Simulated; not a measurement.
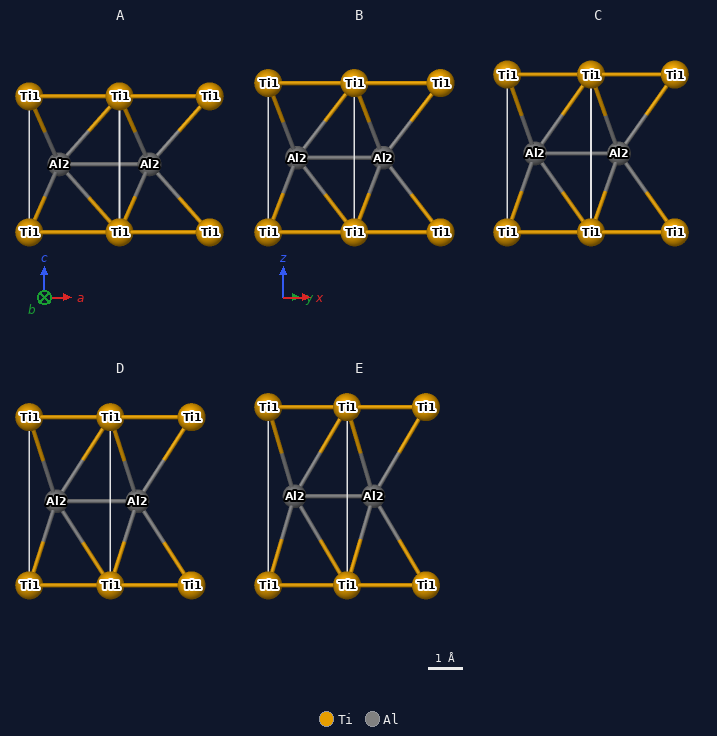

A scan of a crystal of TiAl (P-6m2) along one coordinate. x, y and z are the Cartesian axes of the input. A ball-and-stick model of the cell of the calculation, repeated 2 × 2 × 1 with one cell outlined, seen along the b axis.

Method: DFT PBEsol, scalar-relativistic, plane waves, PAW. Set-up: plane-wave cutoff 420 eV; k-point mesh 24 × 24 × 12; occupations gaussian; smearing width 0.15 eV; no spin polarisation. Energies (free energies at the smearing named) are counted from the cell as listed in its source, which wasn't relaxed.

Question: What is being scanned?

Answer: The ratio of the cell's length along z to its lengths across, counted as 1 for the reference, is changed at fixed volume (a c/a path), with the atoms kept at their fractional coordinates. In the frames the relative ratio is 0.80 (A), 0.92 (B), 1.00 (C), 1.10 (D), 1.20 (E). Their energies are 178.8 meV/atom, 22.2 meV/atom, 0.0 meV/atom, 58.5 meV/atom, 206.3 meV/atom.

Run times: 8 of the runs behind this (PBEsol single point; inputs of 2 atoms) needed 28 to 41 s of wall time each (median 29 s), on one thread of Intel Xeon at 2.5 GHz (Skylake/Cascade Lake). The hosts were shared, and the program was a development build.
